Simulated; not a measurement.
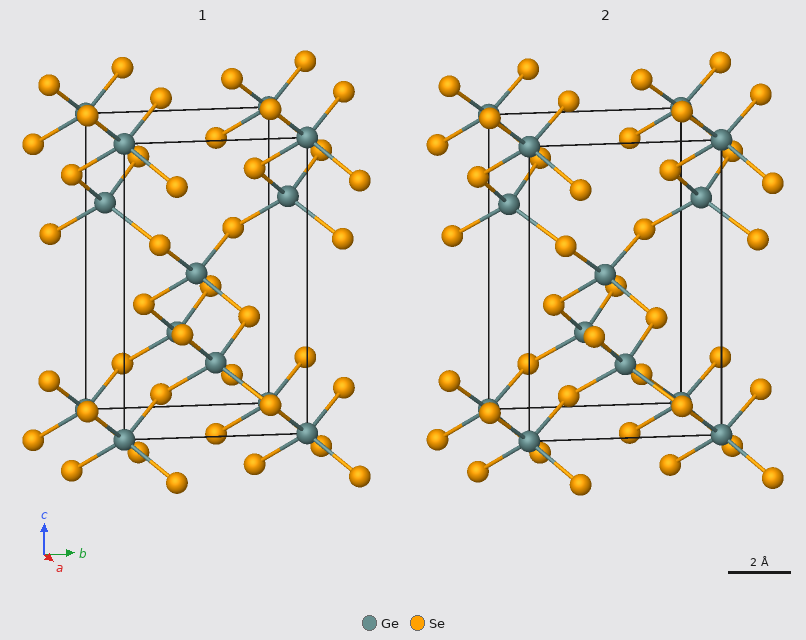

Two geometries of a crystal of GeSe2 (set up in I-42d): one is the relaxed structure, the other was perturbed away from it. Style: ball-and-stick. Shown: the conventional cell (2 times the calculation's cell), slightly off an axis. Lengths and directions refer to the drawn axes.

Theory: DFT PBE, scalar-relativistic, plane waves, PAW. Settings: plane-wave cutoff 420 eV; k-point mesh 6 × 6 × 6; occupations gaussian; smearing width 0.02 eV; no spin polarisation.

Question: Which is the distorted one, and what does the distortion cost?

Answer: Structure 2 is the perturbed one. The volume is changed by +10.0 %. The cell's shape and the atoms are relaxed at that volume. The drawn cell changes as follows: a = b 6.042 → 6.350 Å (+5.1 %), c 9.703 → 9.665 Å (−0.4 %); the volume changes by +10.0 %. The largest moves relative to the cell, 0.13 Å, are those of Se atoms. Ge stays in place. Near-neighbour distances before and after: Ge–Se 2.402 → 2.415 Å. The space group stays I-42d (No. 122). Energy change: +10.0 meV per atom. Pressure: 0.0 GPa before, −1.1 GPa after.

Wall times with 6 atoms in the input: PBE cell relaxation, 38 s on 4 threads of Arm Neoverse V1; PBE fixed-volume relaxation, 69 s on one thread of Intel Xeon 6975P-C (Granite Rapids). Each time covers all that its run computed. The hosts were shared with other jobs. The program was a development build.
